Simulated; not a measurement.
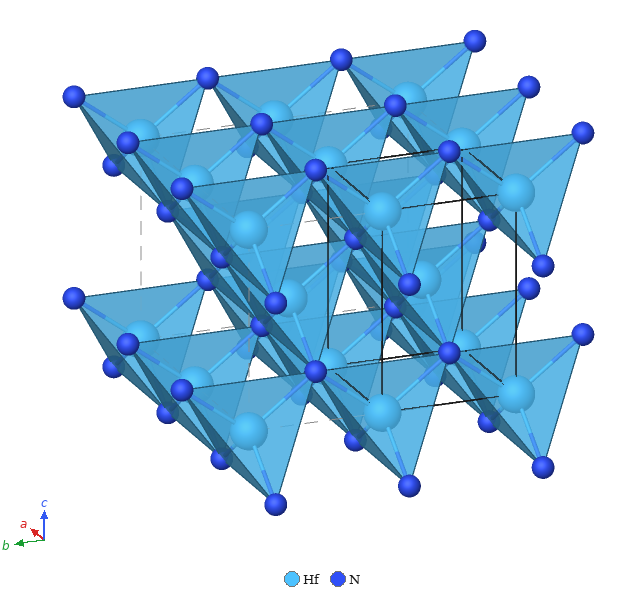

A polyhedral rendering, viewed from a general direction. The conventional unit cell (solid box) is repeated to 2×2×1 cells. A few atoms beyond the faces are included. Cell: a = 3.298 Å, b = 3.298 Å, c = 4.910 Å, α = 90.00°, β = 90.00°, γ = 90.00°.

Summary of the structure:

The formula is HfN. Space group: I-4m2 (No. 119). Lattice: body-centred tetragonal. It has 4 atoms to the cell (2 Hf, 2 N). The polyhedra are HfN4 tetrahedra; they share corners. Around each Hf lie four N in a tetrahedral arrangement at about 2.1 Å. The N atoms are each bonded to four Hf in a tetrahedral arrangement at about 2.1 Å. Not all metal-metal contacts are counted. The bonds build a three-dimensional framework.

Its origin is a structure listed in the Materials Project. The cell was then strained or its atoms displaced on purpose. A calculation with the program used it as input.

At this level of theory the run's own cell isn't at rest (compressed, at 22 GPa), so its distances can differ from those at equilibrium, the more so the softer the solid.

Cost: the r2SCAN single point behind this (2 atoms in its input) took 68 s on one thread of Intel Xeon at 2.5 GHz (Skylake/Cascade Lake), with a peak memory of 0.61 GiB. Command: `dft run input.yaml --threads 1 --pin off --max-ram 2560MiB --backend cpu --events-out ev --progress --plain --runs-dir out`. The host was shared, and the program was a development build.
